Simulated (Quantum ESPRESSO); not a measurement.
# Energy of TlCl along an even scaling of the cell

System: TlCl (2 atoms in the cell).
Method: Kohn-Sham DFT of a periodic cell, PBE, SSSP 1.3 efficiency PBE, no spin polarisation (Quantum ESPRESSO 7.5).

The 7 runs differ only in the geometry, by an even scaling of the cell at fixed fractional positions. The structure derives from a Materials Project entry.

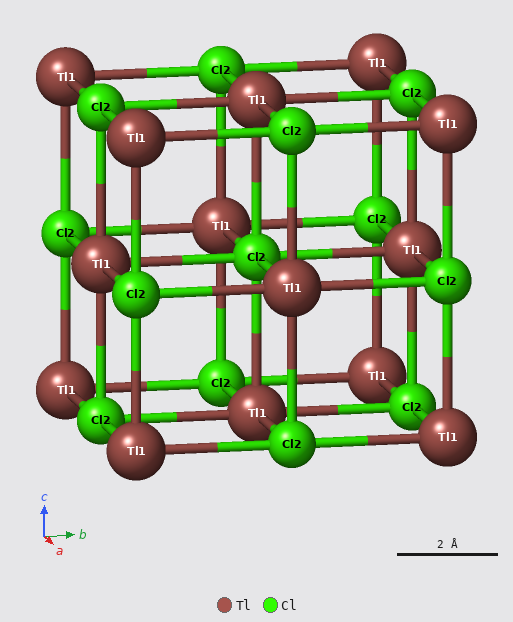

Figure 1. The structure of run 4 (ball-and-stick view of the cell 4 times as large as that of the calculation, set on its symmetry axes, seen slightly off an axis; atoms are numbered from 1 in the order of the input).

### Input of run 4
```
&CONTROL
  calculation = 'scf'
  prefix = 'pwscf'
  outdir = './tmp'
  pseudo_dir = './pseudo'
  tprnfor = .true.
  tstress = .true.
  disk_io = 'nowf'
/
&SYSTEM
  ibrav = 0
  nat = 2
  ntyp = 2
  ecutwfc = 55
  ecutrho = 440
  nbnd = 16
  occupations = 'smearing'
  smearing = 'fd'
  degauss = 0.00367493
/
&ELECTRONS
  conv_thr = 4d-10
  electron_maxstep = 120
  mixing_beta = 0.5
/
ATOMIC_SPECIES
Tl   204.3800 Tl_pbe_v1.2.uspp.F.UPF
Cl    35.4500 cl_pbe_v1.4.uspp.F.UPF
CELL_PARAMETERS angstrom
   0.0000000000    3.2195507644    3.2195507644
   3.2195507644    0.0000000000    3.2195507644
   3.2195507644    3.2195507644    0.0000000000
ATOMIC_POSITIONS crystal
Tl     0.0000000000    0.0000000000    0.0000000000
Cl     0.5000000000    0.5000000000    0.5000000000
K_POINTS automatic
7 7 7 0 0 0
```

Command:
```bash
OMP_NUM_THREADS=1 pw.x -in pw.in > pw.out
```

Lattice vectors (Å) and fractional positions of run 4:
```
   0.000000    3.219551    3.219551
   3.219551    0.000000    3.219551
   3.219551    3.219551    0.000000
Tl  0.000000  0.000000  0.000000
Cl  0.500000  0.500000  0.500000
```

Run 3 differs from it as follows:
```diff
-   0.0000000000    3.2195507644    3.2195507644
-   3.2195507644    0.0000000000    3.2195507644
-   3.2195507644    3.2195507644    0.0000000000
+   0.0000000000    3.1979423901    3.1979423901
+   3.1979423901    0.0000000000    3.1979423901
+   3.1979423901    3.1979423901    0.0000000000
```

### Results, with one run withheld

| run | volume per atom (Å³) | free energy per atom, from the lowest run given (meV) | pressure (GPa) | gap on the mesh (eV) |
| --- | --- | --- | --- | --- |
| 1 | 31.370 | 23.57 | 2.25 | 2.54 |
| 2 | 32.037 | 14.63 | 1.66 | 2.61 |
| 3 | 32.705 | ? | ? | ? |
| 4 | 33.372 | 3.58 | 0.67 | 2.72 |
| 5 | 34.040 | 0.98 | 0.25 | 2.78 |
| 6 | 34.707 | 0.00 | −0.12 | 2.82 |
| 7 | 35.375 | 0.43 | −0.46 | 2.87 |

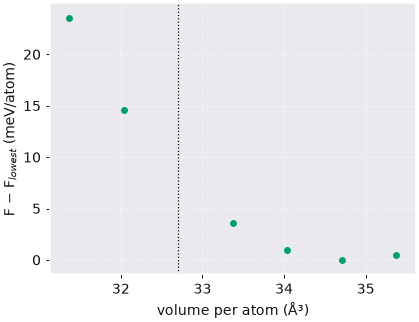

Figure 2. Free energy per atom of the runs given; the dotted line marks run 3.

Estimate the energy of run 3 from the others.

A cubic polynomial in V^(−2/3) (the Birch–Murnaghan form), fitted to the 6 runs given, misses them by at most 0.01 meV per atom. With x = V^(−2/3) − 0.09636 Å⁻², it reads F = 3.2876 + 2599.9 x + 5.2131e+05 x² + 4.5877e+06 x³ (meV per atom). At run 3 it gives 8.05 meV per atom, and the run itself gives 8.04. The slope of the fit gives a pressure −dF/dV of 1.31 GPa there, and the run prints 1.14 GPa. The two needn't agree exactly: the fit is approximate, and the printed stress carries an error of its own. The fit has its minimum at 34.821 Å³ per atom, where V d²F/dV² gives 17.5 GPa: the bulk modulus at this level, since symmetry fixes the shape and the positions. The gap on the mesh goes, without turning, from 2.54 eV in run 1 to 2.87 eV in run 7; run 3 has 2.67 eV. These are gaps of this functional on this mesh, which can miss the band edges; they aren't the measured gap.

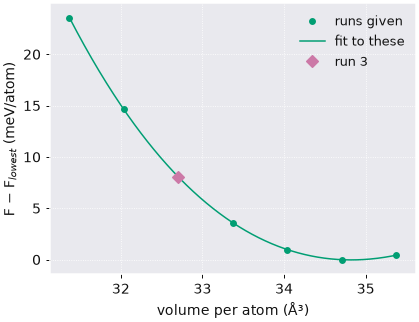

Figure 3. The fit and the withheld run.

### Some lines of the output (run 3)
```
[...]
     total energy              =    -178.38418530 Ry
     total energy              =    -178.40652532 Ry
     total energy              =    -178.40774749 Ry
     total energy              =    -178.40783419 Ry
     total energy              =    -178.40785351 Ry
     total energy              =    -178.40785428 Ry
     total energy              =    -178.40785510 Ry
     total energy              =    -178.40785517 Ry
     total energy              =    -178.40785520 Ry
     the Fermi energy is     5.3276 ev
!    total energy              =    -178.40785520 Ry
     The total energy is F=E-TS. E is the sum of the following terms:
     Computing stress (Cartesian axis) and pressure
          total   stress  (Ry/bohr**3)                   (kbar)     P=       11.41
```

Notes on the run: negative rho. Spin–orbit coupling is left out, which matters for Tl.

Time and hardware: 7 timed runs behind this (PBE single point; inputs of 2 atoms) needed 33 to 49 s of wall time each (median 43 s), on one thread of Arm Neoverse V1. The hosts were shared with other jobs.
